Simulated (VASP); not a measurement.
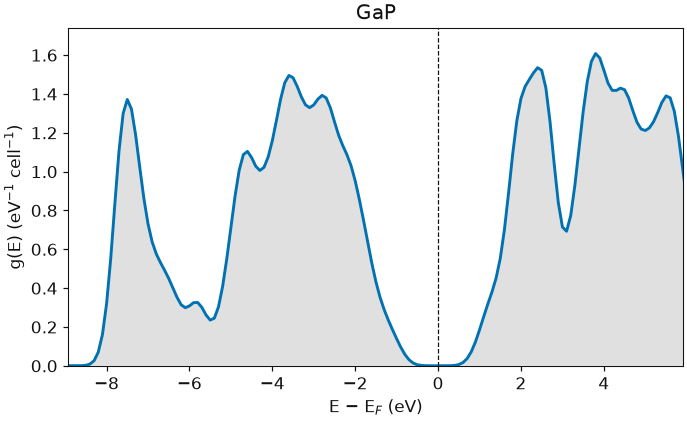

Density of states. Energies are counted from the Fermi level, put mid-gap where there is a gap. The DOS curve is built from the levels of the k mesh with Gaussians 0.55 eV wide, which also blur the band edges; ripples of that width can come from the mesh.

Structure: zincblende GaP, space group F-43m (No. 216), 2 atoms in the primitive cell; cubic a = 5.437 Å.

Computed with VASP 6.6.1: r2SCAN, VASP PAW PBE potentials, release 64 (Ga_d, P), no spin polarisation, no spin-orbit coupling, 10×10×10 k mesh, 520 eV cutoff, Gaussian smearing of 0.03 eV.

Metal or insulator, going by the density of states?

There is a gap; over the k points computed it is 1.84 eV (indirect; the smallest direct gap on the k mesh is 2.41 eV).

The PAW data sets were made with another functional. Measured GaP has its conduction bottom near X; the order of its valleys hangs on the functional and the volume. LDA, GGA and most meta-GGA functionals understate gaps. The cell was relaxed beforehand with PBEsol.

Run time: the r2SCAN band structure behind this (2 atoms in its input) needed 2.8 min of wall time on one MPI rank of Intel Xeon Platinum 8559C (Emerald Rapids). The command was `mpirun -np 1 vasp_std > vasp.out`. The host was shared, so the time is rough.
